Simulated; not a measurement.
# Two runs on C

System: C (P6₃mc, 4 atoms in the cell).
Method of the first run: DFT, PBEsol, PAW with the program's default frozen-core files, scalar-relativistic; relaxation of cell and atoms, no spin polarisation.

The structure derives from an entry of the Crystallography Open Database. Text and figures count atoms from 1; the logs count them from 0 in places.

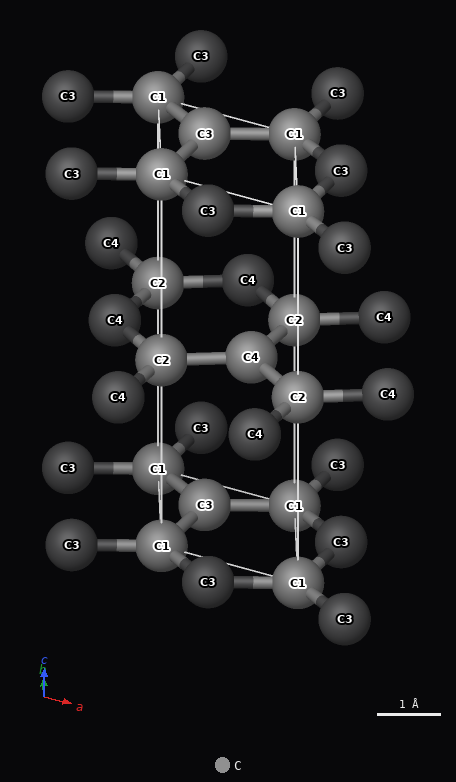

The structure as given in the input (ball-and-stick view of the cell of the calculation, seen at an oblique angle; neighbours outside the cell are drawn fainter; atoms are numbered from 1 in the order of the input). An atom can appear more than once, as a periodic image.

### The input, the first run
```yaml
crystal:
  lattice:
    - [2.46999999998, 0.0, 0.0]
    - [-1.23499999999, 2.13908274733, 0.0]
    - [0.0, 0.0, 6.79]
  atoms:
    - { symbol: C, position: [0.0, 0.0, 0.0] }
    - { symbol: C, position: [0.0, 0.0, 0.5] }
    - { symbol: C, position: [0.333333333333, 0.666666666667, 0.005] }
    - { symbol: C, position: [0.666666666667, 0.333333333333, 0.505] }
kpoints:
  mp_grid: { grid: [14, 14, 6] }
scf:
  occupations: { method: fermi_dirac, width: 0.1 }
hamiltonian:
  xc: pbesol
  pseudopotentials: { kind: paw }
relax:
  f_tol: 0.002
  max_steps: 80
  cell: {}
output:
  forces: true
  stress: true
```

Launched with:
```bash
dft run input.yaml --threads 1 --pin off --max-ram 3072MiB --backend cpu --events-out ev --progress --plain --runs-dir out
```

Hardware: 1 thread of Arm Neoverse V1, 24 GiB of memory available, shared host.

### Output, shortened to warnings, some set-up lines, iterations and results (the first run)
```
Basis set: ecut = 420 eV, 665 PW (Γ), exchange–correlation on 36×36×96 points (8 copies of the dense FFT grid, shifted against one another)
Symmetry: 12 space group operations
k-points: 96 of 1176 (time reversal used)
Initial density: superposition of atomic densities (neutral atoms: chi_scale 0, normalization atom), corrected by the library's trained network
[...]
SCF iter   1: F=—  HF=-986.733175 eV  |F-HF|=—  |Δ(HF+E_count)|=         —  Δρ=3.46e-3  dr2=2.55e-3  ethr=1.77e-3  ⟨swp⟩=5.2  Hψ=6155  notcnv=0
SCF iter   2: F=—  HF=-986.733416 eV  |F-HF|=—  |Δ(HF+E_count)|=   2.41e-4  Δρ=1.45e-3  dr2=3.43e-4  ethr=1.60e-5  ⟨swp⟩=2.5  Hψ=2673  notcnv=0
SCF iter   3: F=—  HF=-986.733582 eV  |F-HF|=—  |Δ(HF+E_count)|=   1.66e-4  Δρ=5.77e-4  dr2=8.52e-5  ethr=2.14e-6  ⟨swp⟩=2.3  Hψ=1870  notcnv=0
SCF iter   4: F=—  HF=-986.733582 eV  |F-HF|=—  |Δ(HF+E_count)|=   7.37e-8  Δρ=1.37e-4  dr2=2.14e-6  ethr=5.32e-7  ⟨swp⟩=2.3  Hψ=1832  notcnv=0
SCF iter   5: F=-986.733588 eV  HF=-986.733587 eV  |F-HF|=3.10e-7  |Δ(HF+E_count)|=   4.90e-6  Δρ=2.76e-5  dr2=8.98e-8  ethr=1.34e-8  ⟨swp⟩=2.2  Hψ=1910  notcnv=0
[... 82 lines ...]
SCF iter   3: F=—  HF=-986.765519 eV  |F-HF|=—  |Δ(HF+E_count)|=   7.22e-8  Δρ=1.43e-6  dr2=2.79e-10  ethr=7.42e-11  ⟨swp⟩=2.1  Hψ=1870  notcnv=0
SCF iter   4: F=—  HF=-986.765519 eV  |F-HF|=—  |Δ(HF+E_count)|=  3.62e-10  Δρ=6.72e-7  dr2=1.35e-10  ethr=1.00e-12  ⟨swp⟩=5.0  Hψ=4398  notcnv=0
SCF iter   5: F=-986.765519 eV  HF=-986.765519 eV  |F-HF|=2.50e-12  |Δ(HF+E_count)|=  1.40e-11  Δρ=1.58e-7  dr2=6.59e-12  ethr=1.00e-12  ⟨swp⟩=2.7  Hψ=4403  notcnv=0
SCF 13 converged in 5 iterations: F = -986.765519 eV  dr2 = 6.59e-12
relax step  13: F+E_penalty+E_count = -986.76551907 eV  Δ(F+E_penalty+E_count) = -6.376e-4 eV  max|allowed force component| = 3.447e-5 eV/Å  Δτ_max = 0.0000 Å  P = +0.007 GPa …
basis re-selected at this cell: Δ(F+E_penalty+E_count) = -6.376e-4 eV, ΔP = +0.005 GPa vs the last step (what re-selecting the basis moved, of the pressure what is left beyond the Pulay correction that the steps carried, after the strain that the cell walked since its last selection, with what the …
SCF converged after 5 iterations
Free energy (F): -986.765519 eV
Harris-Foulkes:  -986.765519 eV  (|F-HF|=2.50e-12)
Internal energy: -986.765054 eV  (E = F + TS)
E sigma→0 (E₀):  -986.765286 eV
Entropy (-TS):   -0.000466 eV (-0.116 meV/atom)
Fermi energy:    6.154538 eV
--- Per-component energies (eV) ---
  E_band       = -48.187177
  E_kinetic    = 363.236390
  E_local      = -696.813452  (includes V_loc(G=0)·N_el)
  E_nonlocal   = 109.673517
  E_hartree    = 220.037340
  E_xc         = -190.337532
  E_vxc        = -236.552215  (∫ρ·V_xc dr)
  E_paw        = -381.923285  (= ΣΔE_a)
  E_vpaw       = -27.806123  (= ΣTr[D̂ρ^β])
  E_aug_tail   = 0.000034  (compensation charges beyond the density's cutoff)
  E_ewald      = -410.722467
  E_core_change = 0.084402  (= ΣΔE_core)
  E_smearing   = -0.000466  (= −TS)
  E_closure    = 0.000000  (closes the sum)
  Σ components = -986.765519   (vs F -986.765519, Δ=0.00e0)
--- Forces (eV/Å), atoms counted from 1 ---
  atom   1  C      0.00000000    -0.00000000    -0.00003467
  atom   2  C     -0.00000000     0.00000000    -0.00003467
  atom   3  C      0.00000000     0.00000000     0.00003426
  atom   4  C     -0.00000000    -0.00000000     0.00003426
  max |Σ_I F_I| component: 8.19e-7 eV/Å
--- Stress (GPa, compression-positive) ---
       -0.007528      -0.000000      -0.000000
       -0.000000      -0.007528      -0.000000
       -0.000000      -0.000000       0.036845
  P = ⅓ Tr σ = 0.0073 GPa (0.073 kbar)
--- Relaxed structure (9 steps of the walk, 9 accepted, 4 SCFs on fresh bases) ---
  F+E_penalty+E_count = -986.76551907 eV   max|allowed force component| = 3.447e-5 eV/Å   (the final SCF, on the basis selected at the relaxed cell)
  cell:  # Å, volume = 37.9469 Å³
    - [2.4588679804982325, 4.119674779692721e-19, 2.403927787983387e-33]
    - [-1.2294339902491163, 2.129442135663609, -2.0347089072944712e-33]
    - [8.723046145066067e-33, -3.2381004629411914e-33, 7.247291099468802]
  atoms:
[...]
```

For the second run the input was changed thus:
```diff
-  mp_grid: { grid: [14, 14, 6] }
+  mp_grid: { grid: [10, 10, 4] }
-  occupations: { method: fermi_dirac, width: 0.1 }
+  occupations: { method: methfessel_paxton, width: 0.15 }
```

What does this change do to the results?

The free energy of the second run is 1.6 meV per atom lower, the joint effect of these numerical settings. The volume per atom goes from 9.49 to 9.57 Å³. The number of SCF iterations is the same. The irreducible k-points go from 96 to 42. On the same kind of shared host the second run took about 0.41 times as long.

### Output, shortened to warnings, some set-up lines, iterations and results (the second run)
```
Basis set: ecut = 420 eV, 665 PW (Γ), exchange–correlation on 36×36×96 points (8 copies of the dense FFT grid, shifted against one another)
Symmetry: 12 space group operations
k-points: 42 of 400 (time reversal used)
Initial density: superposition of atomic densities (neutral atoms: chi_scale 0, normalization atom), corrected by the library's trained network
[...]
SCF iter   1: F=—  HF=-986.737471 eV  |F-HF|=—  |Δ(HF+E_count)|=         —  Δρ=3.43e-3  dr2=2.49e-3  ethr=1.77e-3  ⟨swp⟩=4.8  Hψ=2667  notcnv=0
SCF iter   2: F=—  HF=-986.737793 eV  |F-HF|=—  |Δ(HF+E_count)|=   3.23e-4  S|Δr|=    0.00e0  Δρ=1.44e-3  dr2=3.37e-4  ethr=1.56e-5  ⟨swp⟩=2.5  Hψ=1170  notcnv=0
SCF iter   3: F=—  HF=-986.737957 eV  |F-HF|=—  |Δ(HF+E_count)|=   1.64e-4  S|Δr|=    0.00e0  Δρ=5.62e-4  dr2=8.05e-5  ethr=2.10e-6  ⟨swp⟩=2.3  Hψ=817  notcnv=0
SCF iter   4: F=—  HF=-986.737958 eV  |F-HF|=—  |Δ(HF+E_count)|=   2.76e-7  S|Δr|=    0.00e0  Δρ=1.34e-4  dr2=2.15e-6  ethr=5.03e-7  ⟨swp⟩=2.3  Hψ=837  notcnv=0
SCF iter   5: F=-986.737963 eV  HF=-986.737962 eV  |F-HF|=3.51e-7  |Δ(HF+E_count)|=   4.46e-6  S|Δr|=    0.00e0  Δρ=2.90e-5  dr2=9.26e-8  ethr=6.25e-10  ⟨swp⟩=3.6  Hψ=2206  …
[... 82 lines ...]
SCF iter   3: F=—  HF=-986.771940 eV  |F-HF|=—  |Δ(HF+E_count)|=   1.12e-7  S|Δr|=    0.00e0  Δρ=1.66e-6  dr2=2.99e-10  ethr=1.02e-10  ⟨swp⟩=2.3  Hψ=827  notcnv=0
SCF iter   4: F=—  HF=-986.771940 eV  |F-HF|=—  |Δ(HF+E_count)|=  6.88e-10  S|Δr|=    0.00e0  Δρ=6.97e-7  dr2=1.49e-10  ethr=1.00e-12  ⟨swp⟩=5.0  Hψ=1924  notcnv=0
SCF iter   5: F=-986.771940 eV  HF=-986.771940 eV  |F-HF|=4.89e-12  |Δ(HF+E_count)|=  2.23e-11  S|Δr|=    0.00e0  Δρ=9.27e-8  dr2=8.07e-13  ethr=1.00e-12  ⟨swp⟩=2.7  Hψ=2018  …
SCF 13 converged in 5 iterations: F = -986.771940 eV  dr2 = 8.07e-13
relax step  13: F+E_penalty+E_count = -986.77194021 eV  Δ(F+E_penalty+E_count) = -8.121e-4 eV  max|allowed force component| = 4.884e-5 eV/Å  Δτ_max = 0.0000 Å  P = +0.007 GPa …
basis re-selected at this cell: Δ(F+E_penalty+E_count) = -8.121e-4 eV, ΔP = +0.004 GPa vs the last step (what re-selecting the basis moved, of the pressure what is left beyond the Pulay correction that the steps carried, after the strain that the cell walked since its last selection, with what the …
SCF converged after 5 iterations
Stability not checked: this state was not tested for a lower state beside it, because cold or Methfessel-Paxton smearing, or corrected tetrahedra, fill the levels in a way that the test cannot read (fill_not_monotonic; see scf.lower_state_search)
Free energy (F): -986.771940 eV
Harris-Foulkes:  -986.771940 eV  (|F-HF|=4.89e-12)
Internal energy: -986.771940 eV  (E = F + TS)
E sigma→0 (E₀):  -986.771940 eV
Fermi energy:    6.106815 eV
Step filling:    the computed levels leave a gap of 1.5485 eV = 10.3 smearing widths at the electron count; against every level under it full and every level over it empty, smearing changes F+E_penalty+E_count by +3.37e-12 meV and its σ→0 estimate by -4.25e-11 meV
--- Per-component energies (eV) ---
  E_band       = -49.655652
  E_kinetic    = 363.244947
  E_local      = -707.402526  (includes V_loc(G=0)·N_el)
  E_nonlocal   = 109.676050
  E_hartree    = 224.591019
  E_xc         = -190.335717
  E_vxc        = -236.547596  (∫ρ·V_xc dr)
  E_paw        = -381.925249  (= ΣΔE_a)
  E_vpaw       = -27.808593  (= ΣTr[D̂ρ^β])
  E_aug_tail   = 0.000034  (compensation charges beyond the density's cutoff)
  E_ewald      = -404.704899
  E_core_change = 0.084402  (= ΣΔE_core)
  E_smearing   = 0.000000  (= −TS)
  E_closure    = -0.000000  (closes the sum)
  Σ components = -986.771940   (vs F -986.771940, Δ=0.00e0)
--- Forces (eV/Å), atoms counted from 1 ---
  atom   1  C     -0.00000000     0.00000000    -0.00004901
  atom   2  C      0.00000000     0.00000000    -0.00004901
  atom   3  C      0.00000000    -0.00000000     0.00004867
  atom   4  C     -0.00000000    -0.00000000     0.00004867
  max |Σ_I F_I| component: 6.81e-7 eV/Å
--- Stress (GPa, compression-positive) ---
       -0.008423       0.000000      -0.000000
        0.000000      -0.008423       0.000000
       -0.000000       0.000000       0.038024
  P = ⅓ Tr σ = 0.0071 GPa (0.071 kbar)
--- Relaxed structure (9 steps of the walk, 9 accepted, 4 SCFs on fresh bases) ---
[...]
```

### The two runs side by side

| quantity | the first run | the second run |
| --- | --- | --- |
| outcome | converged | converged |
| free energy per atom (eV) | −246.6914 | −246.6930 |
| pressure (GPa) | 0.01 | 0.01 |
| volume per atom (Å³) | 9.49 | 9.57 |
| largest force (eV/Å) | 0.000 | 0.000 |
| SCF iterations | 66 | 66 |
| irreducible k-points | 96 | 42 |
| wall time (shared host) | 54 s | 22 s |
